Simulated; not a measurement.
## Energy of SiC along a strain of the cell

System: SiC (2 atoms in the cell).
Method: DFT r2SCAN, scalar-relativistic, plane waves, PAW, no spin polarisation.

The 5 runs differ only in the geometry, by a strain of the cell at fixed fractional positions. Against run 3, the strain is εxx = η and εyy = η. The structure derives from an entry of the Crystallography Open Database.

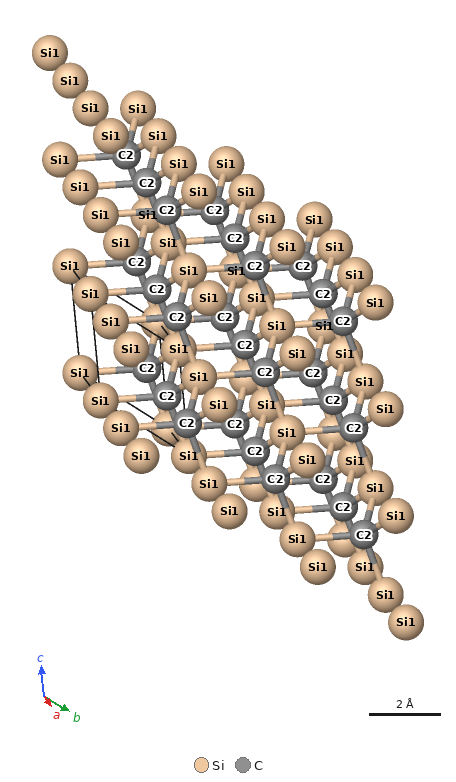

Figure 1. The structure of run 3 (ball-and-stick view of the reduced cell, repeated 3 × 3 × 3, seen slightly off an axis; atoms are numbered from 1 in the order of the input). An atom can appear more than once, as a periodic image.

### Input of run 3
```yaml
crystal:
  lattice:
    - [0.0, 2.1781449855, 2.2325986101]
    - [2.1781449855, 0.0, 2.2325986101]
    - [2.1781449855, 2.1781449855, 0.0]
  atoms:
    - { symbol: Si, position: [0.0, 0.0, 0.0] }
    - { symbol: C, position: [0.75, 0.75, 0.75] }
basis:
  ecutwfc: 500
kpoints:
  mp_grid: { grid: [10, 10, 10] }
hamiltonian:
  xc: r2scan
scf:
  occupations: { method: gaussian, width: 0.05 }
output:
  forces: true
  stress: true
  eigenvalues: true
```

Command:
```bash
dft run input.yaml --threads 2 --pin off --max-ram 5120MiB --backend cpu --events-out ev --progress --plain --runs-dir out
```

Lattice vectors (Å) and fractional positions of run 3:
```
   0.000000    2.178145    2.232599
   2.178145    0.000000    2.232599
   2.178145    2.178145    0.000000
Si  0.000000  0.000000  0.000000
C   0.750000  0.750000  0.750000
```

Run 4 differs from it as follows:
```diff
-    - [0.0, 2.1781449855, 2.2325986101]
-    - [2.1781449855, 0.0, 2.2325986101]
-    - [2.1781449855, 2.1781449855, 0.0]
+    - [0.0, 2.2325986101, 2.2325986101]
+    - [2.2325986101, 0.0, 2.2325986101]
+    - [2.2325986101, 2.2325986101, 0.0]
```

### Results, with one run withheld

```csv
run,strain parameter η (%),"free energy per atom, from the lowest run given (meV)",pressure (GPa),gap on the mesh (eV)
1,−5.0000,74.81,20.07,1.21
2,−2.5000,12.58,6.02,1.42
3,0.0000,0.00,−5.38,1.60
4,2.5000,?,?,?
5,5.0000,96.71,−21.86,1.54
```

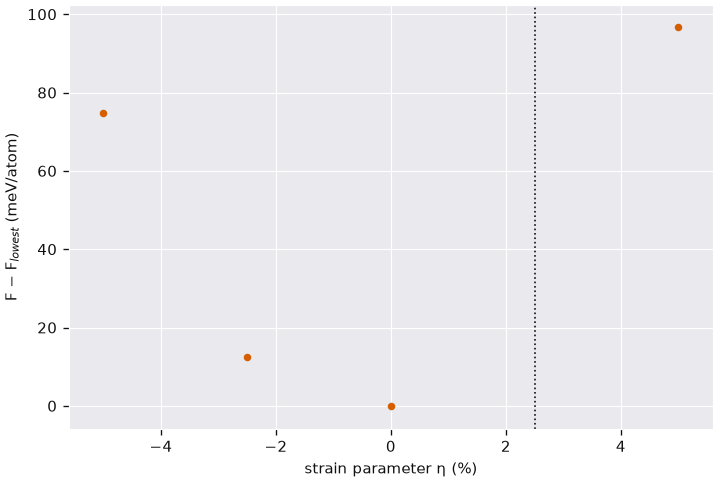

Figure 2. Free energy per atom of the runs given; the dotted line marks run 4.

Fit the runs given and predict run 4.

A quadratic polynomial in the coordinate, fitted to the 4 runs given, misses them by at most 1.97 meV per atom. With x = η + 0.6250, it reads F = −1.5482 − 2.0611 x + 3.4796 x² (meV per atom). At run 4 it gives 25.99 meV per atom, and the run itself gives 30.10. The fit has its minimum at η = −0.3288 %. The fit misses that run by 4.11 meV per atom. The gap on the mesh lies between 1.21 eV (run 1) and 1.76 eV (run 4); run 4 has 1.76 eV. These are gaps of this functional on this mesh, which can miss the band edges; they aren't the measured gap.

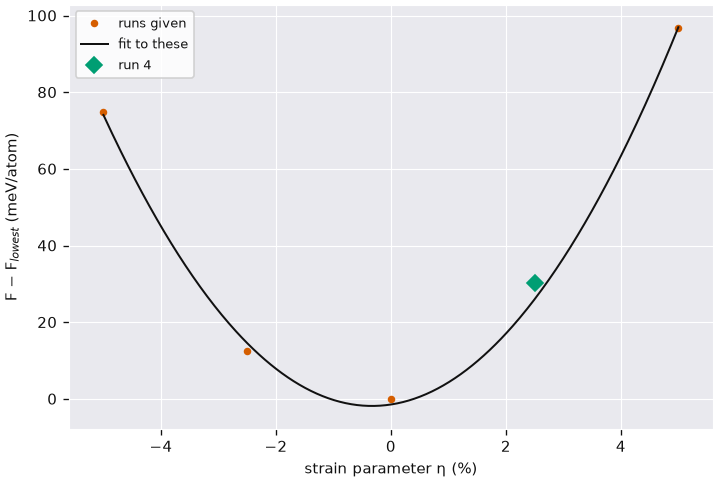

Figure 3. The fit and the withheld run.

### Output, shortened to warnings, some set-up lines, iterations and results (run 4)
```
Basis set: ecut = 500 eV, 537 PW (Γ), exchange–correlation on 96×96×96 points (64 copies of the dense FFT grid, shifted against one another)
Symmetry: 24 space group operations
k-points: 47 of 1000 (time reversal used)
Initial density: superposition of atomic densities (neutral atoms: chi_scale 0, normalization atom), corrected by the library's trained network
[...]
SCF iter   1: F=—  HF=-891.220345 eV  |F-HF|=—  |Δ(HF+E_count)|=         —  Δρ=5.70e-3  dr2=4.18e-3  dr2_τ=1.55e-1  ethr=1.77e-3  ⟨swp⟩=5.9  Hψ=3150  notcnv=0
SCF iter   2: F=—  HF=-891.257323 eV  |F-HF|=—  |Δ(HF+E_count)|=   3.70e-2  Δρ=3.73e-3  dr2=1.74e-3  dr2_τ=3.25e-5  ethr=5.23e-5  ⟨swp⟩=2.0  Hψ=1128  notcnv=0
SCF iter   3: F=—  HF=-891.257343 eV  |F-HF|=—  |Δ(HF+E_count)|=   2.03e-5  Δρ=1.78e-3  dr2=8.41e-4  dr2_τ=2.69e-5  ethr=2.17e-5  ⟨swp⟩=2.0  Hψ=747  notcnv=0
SCF iter   4: F=—  HF=-891.257211 eV  |F-HF|=—  |Δ(HF+E_count)|=   1.32e-4  Δρ=5.70e-4  dr2=5.96e-5  dr2_τ=1.39e-6  ethr=1.05e-5  ⟨swp⟩=2.0  Hψ=550  notcnv=0
SCF iter   5: F=—  HF=-891.257213 eV  |F-HF|=—  |Δ(HF+E_count)|=   1.30e-6  Δρ=1.29e-4  dr2=3.50e-6  dr2_τ=4.11e-8  ethr=7.45e-7  ⟨swp⟩=2.0  Hψ=561  notcnv=0
SCF iter   6: F=-891.257213 eV  HF=-891.257213 eV  |F-HF|=1.47e-8  |Δ(HF+E_count)|=   2.47e-8  Δρ=2.12e-5  dr2=8.90e-8  dr2_τ=8.01e-10  ethr=1.25e-9  ⟨swp⟩=3.9  Hψ=2022  …
SCF 1 converged in 6 iterations: F = -891.257213 eV  dr2 = 8.90e-8
SCF converged after 6 iterations
Free energy (F): -891.257213 eV
Harris-Foulkes:  -891.257213 eV  (|F-HF|=1.47e-8)
Internal energy: -891.257213 eV  (E = F + TS)
E sigma→0 (E₀):  -891.257213 eV
Fermi energy:    9.350948 eV
--- Per-component energies (eV) ---
  E_band       = 19.847247
  E_kinetic    = 132.036785
  E_local      = -107.914116  (includes V_loc(G=0)·N_el)
  E_nonlocal   = 49.479132
  E_hartree    = 33.134495
  E_xc         = -99.989993
  E_vxc        = -116.761528  (∫ρ·V_xc dr)
  E_paw        = -619.955418  (= ΣΔE_a)
  E_vpaw       = -8.770429  (= ΣTr[D̂ρ^β])
  E_aug_tail   = 0.000008  (compensation charges beyond the density's cutoff)
  E_vtau       = 5.506452  (kinetic-family band-sum trace: ∫τ·v_τ [+ j·A + Jᵃ·Aᵃ] dr)
  E_ewald      = -277.946897
  E_core_change = -0.101207  (= ΣΔE_core)
  E_smearing   = -0.000000  (= −TS)
  E_closure    = -0.000000  (closes the sum)
  Σ components = -891.257213   (vs F -891.257213, Δ=0.00e0)
--- Forces (eV/Å), atoms counted from 1 ---
  atom   1  Si    -0.00000000     0.00000000     0.00000000
  atom   2  C      0.00000000    -0.00000000     0.00000000
  max |Σ_I F_I| component: 1.85e-16 eV/Å
--- Stress (GPa, compression-positive) ---
      -14.557519       0.000000      -0.000000
        0.000000     -14.557519       0.000000
       -0.000000       0.000000     -14.557519
  P = ⅓ Tr σ = -14.5575 GPa (-145.575 kbar)
```

Time and hardware: 5 timed runs behind this (r2SCAN single point; inputs of 2 atoms) took 1.2 to 2.6 s of wall time each (median 2.1 s), on 2 threads of Arm Neoverse V2. The hosts were shared, and the program was a development build.
